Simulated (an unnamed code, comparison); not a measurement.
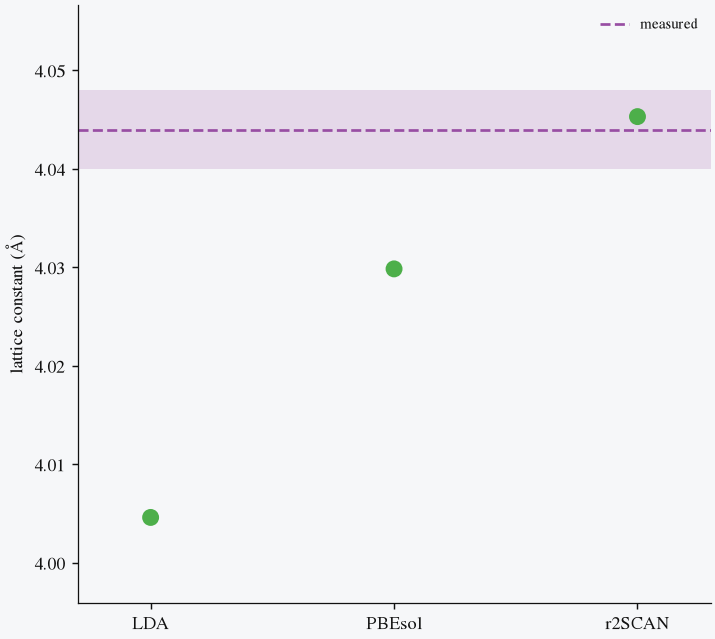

Figure. Lattice constant a (I4/mmm, standard setting) by several levels of theory beside the measured value for CaRu₂P₂ (122-type tetragonal), space group I4/mmm (No. 139). The band shows the stated uncertainty of the measurement.

The measurement: powder XRD, GSAS refinement; polycrystalline precursor, almost phase pure.

Settings: LDA: 420 eV, k mesh 12×12×12, own relaxed cell; PBEsol: 420 eV, k mesh 12×12×12, own relaxed cell; r2SCAN: 500 eV, k mesh 12×12×12, own relaxed cell.

The measured value is 4.044 ± 0.004 Å. Nearest: r2SCAN. From nearest to farthest: r2SCAN 4.045 (under 0.05 % off); PBEsol 4.030 (−0.3 %); LDA 4.005 (−1.0 %) (values in Å). All levels that don't agree with it within its uncertainty lie below the measurement.

Calculation (unnamed code): density functional and related methods for the ideal system with static nuclei, beside a published experiment.

Keep in mind: about the measurement: precursor powder described as almost phase pure; about the measurement and the calculation: same cell length of the same tetragonal phase; measured on a nearly pure powder, computed with static nuclei.

Notes kept with the whole set of runs made for this paper; some concern runs or levels that aren't shown here:
- Plain PBE (with or without D3, U or spin-orbit coupling) is not among the levels shown.

Wall-clock times with 5 atoms in the input, where recorded: r2SCAN single point, 2.9 s; LDA single point, 3 s; PBEsol single point, 5.7 s; r2SCAN cell relaxation, 52 s; LDA cell relaxation, 59 s; PBEsol cell relaxation, 3.4 min. They ran on 2 threads of various AMD EPYC and Intel Xeon processors. The times give a sense of scale, and aren't a controlled comparison. The hosts were shared, and the unnamed code was a development build.
